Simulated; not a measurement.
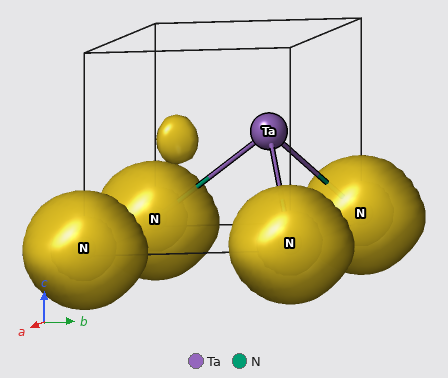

Figure 1: TaN. Isosurface of the ELF at 0.7 (yellow), seen slightly off an axis. Core shells and regions of very low density are left out. Sticks mark near contacts.

Space group P3m1; changed on purpose from its base cell (all N atoms moved +0.113 Å, as atom 2 along Cartesian [0 0 1]); not relaxed (largest force 1.6 eV/Å); computed pressure about −2 GPa in this cell.

Computed with DFT PBEsol, scalar-relativistic, plane waves, PAW.

Question: Describe the localisation domains.

Answer: The surface consists of one region wrapped around N (its valence shell) and one pocket between the atoms, centred on no nucleus (multi-centre or interstitial), counted in one cell of 2 atoms. Regions shared between cells count once.

Values along some short contacts:
Ta–N (2.15 Å): the ELF peaks at about 0.80 in the valence shell of N, 0.6 Å from its nucleus, and is about 0.20 at the midpoint; no shared electron pair shows on this line. Ta–Ta (2.88 Å): the ELF is about 0.25 at the midpoint (no localised pair shows between them).

Time and hardware: the PBEsol single point behind this (2 atoms in its input) took 14 s on one thread of Arm Neoverse V2, with a peak memory of 0.44 GiB. The host was shared, so the time is rough. The program was a development build.
